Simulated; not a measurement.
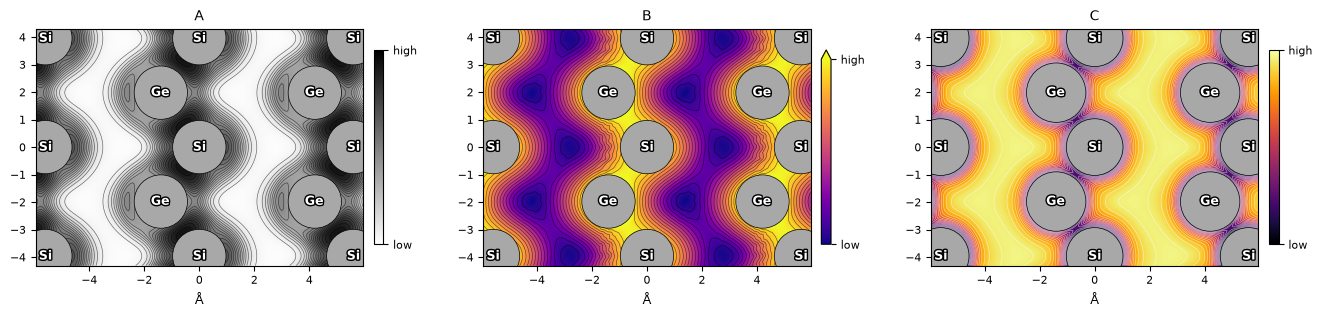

SiGe: 3 fields on the (110) plane of the conventional cell, with unlabelled colour scales. Grey discs cover the atomic cores.

Space group F-43m; a structure from a database of computed crystals, not necessarily the ambient phase.

The calculation used DFT PBE, scalar-relativistic, plane waves, PAW.

```
Si Ge
1.0
     5.59824    0.00000    0.00000
     0.00000    0.00000   -5.59824
     0.00000    5.59824    0.00000
Si Ge
4 4
Direct
  0.50000 0.50000 0.00000
  0.00000 0.50000 0.50000
  0.00000 0.00000 0.00000
  0.50000 0.00000 0.50000
  0.75000 0.75000 0.25000
  0.25000 0.75000 0.75000
  0.25000 0.25000 0.25000
  0.75000 0.25000 0.75000
```

### Which field does each panel show? The fields are: electron localisation function, electrostatic potential energy of an electron and valence pseudo-density.

Panel A: electron localisation function. Panel B: valence pseudo-density. Panel C: electrostatic potential energy of an electron (low next to the atoms, rising into the space between them). From the grid: Si–Ge (2.42 Å): ρ is about 0.53 e/Å³ halfway; the ELF peaks at about 0.95 between the atoms, as expected for a covalent bond.

A run of the PBE cell relaxation behind this (2 atoms in its input) needed 10 s of wall time on one thread of Arm Neoverse V1. Command: `dft run input.yaml --threads 1 --pin off --max-ram 2560MiB --backend cpu --events-out ev --progress --plain --runs-dir out`. The host was shared, and the program was a development build.
